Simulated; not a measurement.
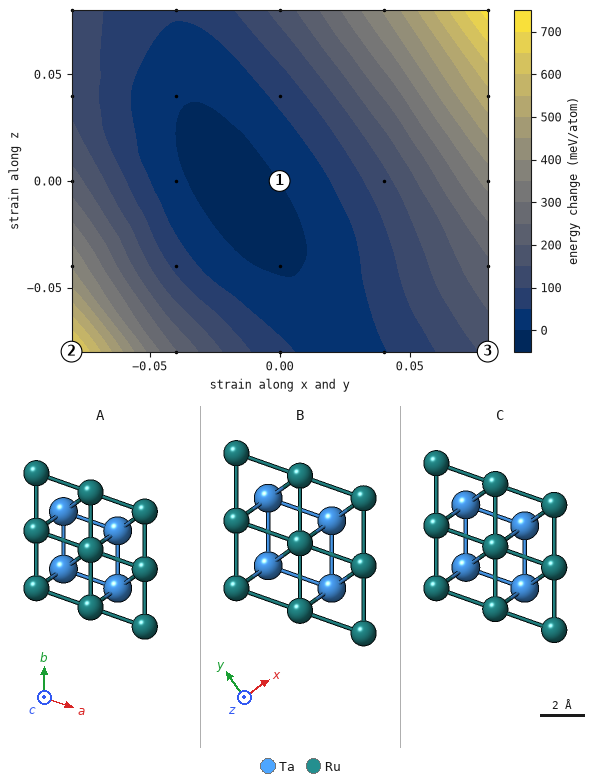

A scan of a crystal of TaRu (Cmmm): the cell is strained equally along x and y and separately along z, with the atoms kept at their fractional coordinates. x, y and z are the Cartesian axes of the input. The map is interpolated between the computed points (dots). The frames are shuffled; each belongs to one numbered point. Style: ball-and-stick. Shown: the cell of the calculation, repeated 2 × 2 × 2 with one cell outlined, along the c axis.

Computed with DFT PBEsol, scalar-relativistic, plane waves, PAW. Settings: plane-wave cutoff 420 eV; k-point mesh 18 × 18 × 12; occupations gaussian; smearing width 0.15 eV; no spin polarisation. Energies (free energies at the smearing named) are counted from the cell as listed in its source, which wasn't relaxed.

> Which frame belongs to which numbered point?

Point 1 is frame C, at (0.000, 0.000) and 0 meV/atom; 2 is frame A, at (−0.080, −0.080) and 678 meV/atom; 3 is frame B, at (0.080, −0.080) and 159 meV/atom. In pairs of (strain along x and y; strain along z): the lowest computed point lies at (0.000, −0.040) (−5 meV/atom), the highest at (0.080, 0.080) (722 meV/atom). Not all of its neighbours on the grid were computed, so the minimum is only loosely bracketed. The valley is tilted: raising the in-plane strain is made harder by raising the strain along z (cross term 0.74 of the geometric mean of the two curvatures). Over the ranges scanned the energy rises more along the first axis, the in-plane strain. The pressure runs from −39.0 GPa at (0.080, 0.080) to 89.3 GPa at (−0.080, −0.080).

Cost: 23 of the runs behind this (PBEsol single point; inputs of 2 atoms) needed 30 to 50 s of wall time each (median 40 s), on one thread of Intel Xeon at 2.5 GHz (Skylake/Cascade Lake). Launch command: `dft run input.yaml --threads 1 --pin off --max-ram 2560MiB --backend cpu --events-out ev --progress --plain --runs-dir out`. The hosts were shared with other jobs. The program was a development build.
